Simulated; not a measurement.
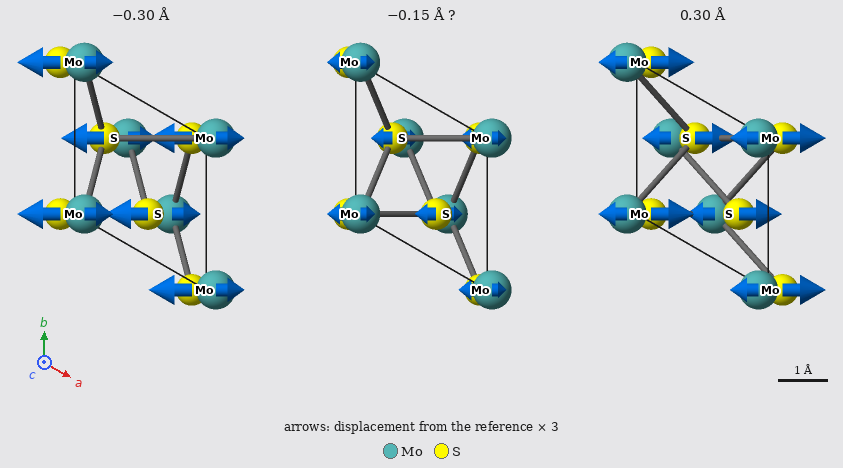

Energy scan for solid MoS$_{2}$ (R3m), in which a normal mode at the zone centre (one arbitrary combination within a set of 2 degenerate modes) is frozen in with the cell fixed, the amplitude being the largest displacement of an atom. A ball-and-stick model of the conventional cell (3 times the calculation's cell), seen along the c axis. Blue arrows: displacements from the reference. Lengths and directions refer to the drawn axes.

Method: DFT PBE+D3(BJ), scalar-relativistic, plane waves, PAW. Settings: plane-wave cutoff 420 eV; k-point mesh 12 × 12 × 12; occupations gaussian; smearing width 0.05 eV; no spin polarisation. Energies (free energies at the smearing named) are counted from the relaxed crystal.

```csv
largest displacement (Å),ΔE (eV/cell)
−0.3000,2.05
−0.2250,1.26
−0.1500,?
−0.0750,0.16
0.0000,0.00
0.0750,0.16
0.1500,0.65
0.2250,1.44
0.2625,1.93
0.3000,2.49
```

Q: Fill in the missing row.

A: A straight line between the two neighbours gives 0.71 eV/cell. A cubic through the four nearest rows (−0.3000, −0.2250, −0.0750, 0.0000) gives, with Lagrange weights, (−0.1667)(2.05) + (0.6667)(1.26) + (0.6667)(0.16) + (−0.1667)(0.00) = 0.60 eV/cell. The calculation gives 0.60 eV/cell, so the cubic is right to the digits shown and the straight line 0.11 eV/cell too high, as the curve bends upwards here.

The whole profile:

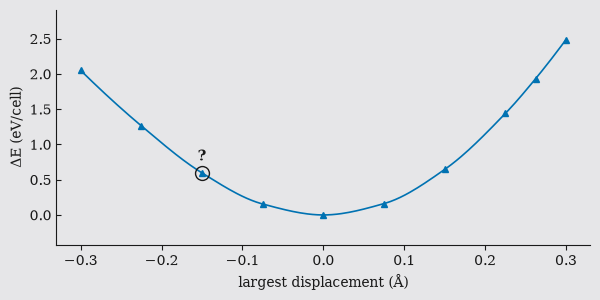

Wall-clock times, where recorded: PBE+D3(BJ) single point (10 runs, 3 atoms), 6.6 to 44 s each on 1 to 2 threads; PBE+D3(BJ) phonon run, 4.4 min on 2 threads. They ran on Intel Xeon 6975P-C (Granite Rapids) or Intel Xeon at 2.5 GHz (Skylake/Cascade Lake). Each time covers all that its run computed. The hosts were shared with other jobs. The program was a development build.
